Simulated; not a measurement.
Consider Ta₃C₂.

Input

```
crystal:
  lattice:
    - [3.1288786179, 0.0, 0.0]
    - [-1.5644393089, 2.7096883684, 0.0]
    - [0.0, 0.0, 30.19391157]
  atoms:
    - { symbol: Ta, position: [0.0, 0.0, 0.87662922] }
    - { symbol: Ta, position: [0.66666667, 0.33333333, 0.20533188] }
    - { symbol: Ta, position: [0.33333333, 0.66666667, 0.5410077] }
    - { symbol: Ta, position: [0.33333333, 0.66666667, 0.79466812] }
    - { symbol: Ta, position: [0.0, 0.0, 0.12337078] }
    - { symbol: Ta, position: [0.66666667, 0.33333333, 0.4589923] }
    - { symbol: Ta, position: [0.0, 0.0, 0.7118368] }
    - { symbol: Ta, position: [0.66666667, 0.33333333, 0.04162708] }
    - { symbol: Ta, position: [0.33333333, 0.66666667, 0.37653929] }
    - { symbol: Ta, position: [0.33333333, 0.66666667, 0.95837292] }
    - { symbol: Ta, position: [0.0, 0.0, 0.2881632] }
    - { symbol: Ta, position: [0.66666667, 0.33333333, 0.62346071] }
    - { symbol: C, position: [0.66666667, 0.33333333, 0.91660037] }
    - { symbol: C, position: [0.33333333, 0.66666667, 0.24546716] }
    - { symbol: C, position: [0.0, 0.0, 0.58087961] }
    - { symbol: C, position: [0.66666667, 0.33333333, 0.75453284] }
    - { symbol: C, position: [0.33333333, 0.66666667, 0.08339963] }
    - { symbol: C, position: [0.0, 0.0, 0.41912039] }
    - { symbol: C, position: [0.66666667, 0.33333333, 0.33220742] }
    - { symbol: C, position: [0.33333333, 0.66666667, 0.66779258] }
basis:
  ecutwfc: 500
kpoints:
  mp_grid: { grid: [12, 12, 2] }
hamiltonian:
  xc: r2scan
scf:
  occupations: { method: gaussian, width: 0.1 }
output:
  forces: true
  stress: true
  eigenvalues: true
  write_density: true
  write_potential: true
  elf: true
  volumetric_format: npy
relax:
  adjacent_minimum: "off"
  f_tol: 0.01
  max_steps: 80
  cell: { stress_tol: 0.05 }
```

Command:

```sh
dft run input.yaml --threads 1 --pin off --max-ram 3072MiB --backend cpu --events-out ev --progress --plain --runs-dir out
```

Below, planes, directions and counts refer to the conventional cell (a = 3.13 Å, b = 3.13 Å, c = 30.16 Å, α = 90.00°, β = 90.00°, γ = 120.00°).

The fields are those of the run's last geometry, not of the input's.

Space group P-3m1; a cell that goes back to a database of computed crystals (as listed there, or changed since), not necessarily the ambient phase; started from the database_164 prototype, which need not be the ambient phase.

All numbers below come from DFT r2SCAN, scalar-relativistic, plane waves, PAW.

Q: What will maps of the valence pseudo-density and electron localisation function show?

A: Ta–Ta (3.13 Å): ρ at the midpoint is about 0.24 e/Å³; the ELF is about 0.30 at the midpoint; no shared electron pair shows on this line.
The ELF has a maximum of about 0.75 in the space between the atoms, 1.8 Å from four Ta atoms, on no atom or two-centre bond.

Q: Does the calculation give a band gap?

A: It is metallic or semimetallic at this level of theory: no gap opens.

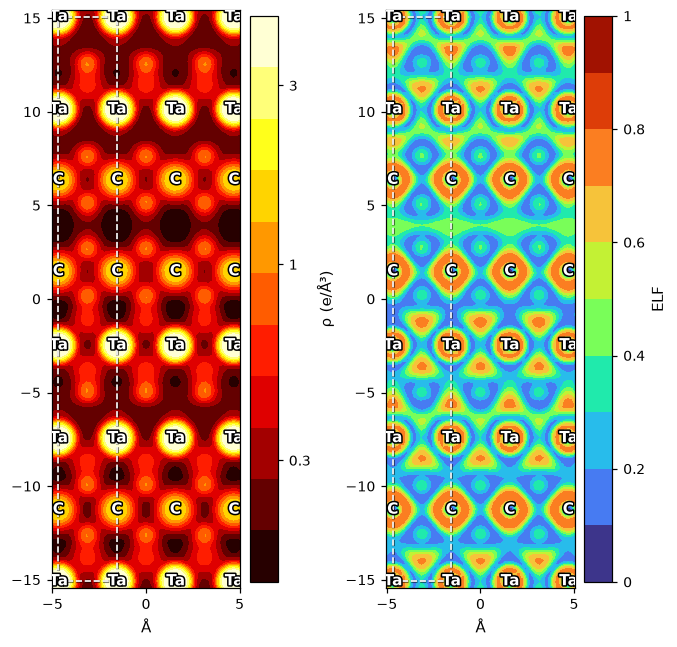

Computed valence pseudo-density and electron localisation function on the (100) plane of the conventional cell, in this order. Atoms just off the plane (Ta, 0.9 Å away and C, 0.9 Å away) can leave unmarked features too.

Core electrons are frozen (PAW), and the valence fields are smoothed inside the atomic spheres.

The r2SCAN cell relaxation behind this (20 atoms in its input) took 11 min (wall time) on one thread of Arm Neoverse V2, with a peak memory of 1.5 GiB. The host was shared with other jobs. The program was a development build.
